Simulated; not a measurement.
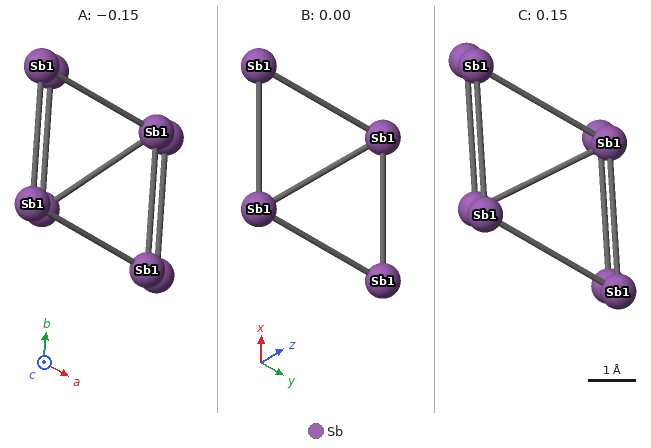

A scan of crystalline Sb (Im-3m): the cell is strained along y alone, with the atoms kept at their fractional coordinates. x, y and z are the Cartesian axes of the input. The picture is a ball-and-stick view of the cell of the calculation, seen along the c axis.

Level of theory: DFT PBE+D3(BJ), scalar-relativistic, plane waves, PAW. Settings: plane-wave cutoff 420 eV; k-point mesh 18 × 18 × 18; occupations gaussian; smearing width 0.15 eV; no spin polarisation. Energies (free energies at the smearing named) are counted from the cell as listed in its source, which wasn't relaxed.

Question: Order these geometries by energy, lowest first.

Answer: Lowest first: B (the strain 0.00, 0.0 meV/atom), C (the strain 0.15, 136.9 meV/atom), A (the strain −0.15, 196.9 meV/atom). Over the whole scan: the lowest computed point lies at the strain 0.00 (0.0 meV/atom). The end points stand at 196.9 meV/atom (−0.15) and 136.9 meV/atom (0.15). The unrelaxed reference is under a pressure of −0.8 GPa, which tilts the curve. The distortion takes the space group from Im-3m to I4/mmm. At the strain −0.15 the cell of the drawing goes a 3.241 → 3.088 Å, b 3.241 → 3.088 Å, c 3.241 → 3.088 Å, α 109.5° → 105.4°, β 109.5° → 118.0°, γ 109.5° → 105.4°.

Run times: 6 of the runs behind this (PBE+D3(BJ) single point) needed 3 to 8.7 s of wall time each (median 7.4 s), on one thread (processor not recorded). The program was a development build.
